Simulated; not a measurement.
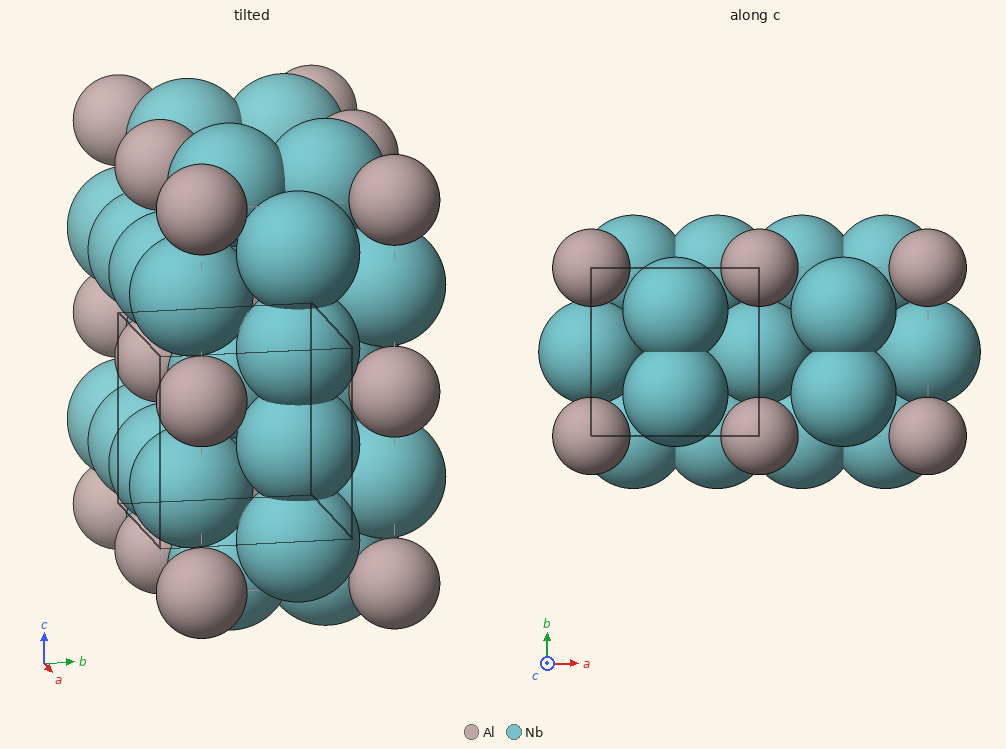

Crystal structure, space-filling style, seen slightly off an axis and along the c axis. The drawing covers 2×1×2 cells, and the solid lines enclose one conventional unit cell. Cell: a = 5.197 Å, b = 5.197 Å, c = 5.197 Å, α = 90.00°, β = 90.00°, γ = 90.00°.

Caption:

This is Nb3Al. The space group is Pm-3n (No. 223); the lattice is primitive cubic. Structure type: Cr₃Si (A15) type. Atoms per cell: 8 (6 Nb, 2 Al). Every Al atom has twelve Nb at about 2.9 Å as neighbours. Nb bonds to four Al and two Nb (about 2.9 Å to Al, 2.6 Å to Nb). Some metal-metal contacts may not be counted.

The structure was taken from a structure listed in the Materials Project. Earlier steps of the study may have refined or changed the cell and positions. A calculation with the program used it as input.

At this level of theory the cell isn't at rest (stretched, at -5 GPa), so its distances can differ from those at equilibrium, the more so the softer the solid.

The PBEsol single point behind this (8 atoms in its input) took 38 s of wall time on 2 threads of Intel Xeon 6975P-C (Granite Rapids), with a peak memory of 0.73 GiB. The host was shared, so the time is rough. The program was a development build.
